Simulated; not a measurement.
System: CsCl, space group Pm-3m (No. 221).

The given structure:
```yaml
crystal:
  lattice:
    - [4.12300, 0.00000, 0.00000]
    - [0.00000, 4.12300, 0.00000]
    - [0.00000, 0.00000, 4.12300]
  atoms:
    - { symbol: Cs, position: [0.00000, 0.00000, 0.00000] }
    - { symbol: Cl, position: [0.50000, 0.50000, 0.50000] }
```

Method: periodic Kohn-Sham DFT of a crystal at fixed atoms, scaled to the stated factor times the given cell; pressure positive in compression. Level: PBEsol.

method frozen-core PAW; relativity scalar; k mesh 6×6×6; occupations Fermi–Dirac; smearing width 0.03 eV; wave cutoff 420 eV; PAW set soft_2.

V(given) is 35.04 Å³/atom.

Describe the result: the pressure against V/V(given). The V/V(given) takes the values 0.94, 0.96, 0.98, 0.99, 1.01, 1.02, 1.04, 1.06.

The pressure falls from 0.427 GPa at V/V(given) 0.94 to −1.400 GPa at 1.06, and changes sign near 0.96. The volume at zero pressure from a fit of the pressures is 33.7 Å³/atom. The bulk modulus from that fit is 18.5 GPa.

```json
{"V/V(given)": "0.94", "pressure (GPa)": "0.427"}
{"V/V(given)": "0.96", "pressure (GPa)": "0.013"}
{"V/V(given)": "0.98", "pressure (GPa)": "-0.349"}
{"V/V(given)": "0.99", "pressure (GPa)": "-0.513"}
{"V/V(given)": "1.01", "pressure (GPa)": "-0.810"}
{"V/V(given)": "1.02", "pressure (GPa)": "-0.945"}
{"V/V(given)": "1.04", "pressure (GPa)": "-1.188"}
{"V/V(given)": "1.06", "pressure (GPa)": "-1.400"}
```

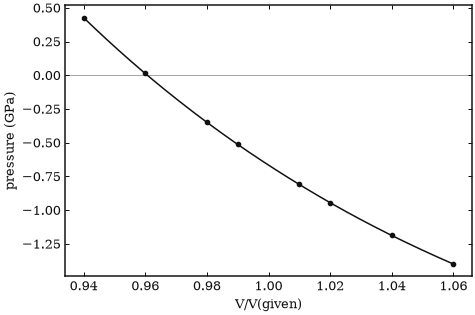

Limits of the calculation: PAW files made with PBE; no spin-orbit coupling on heavy atoms.

Run times: 8 timed runs behind this (inputs of 2 atoms) took 3.1 to 3.5 s of wall time each (median 3.4 s), on one thread of Arm Neoverse V1. Launch command: `dft run input.yaml --threads 1 --pin off --max-ram 3072MiB --backend cpu --events-out ev --progress --plain --runs-dir out`. The hosts were shared with other jobs. The program was a development build.
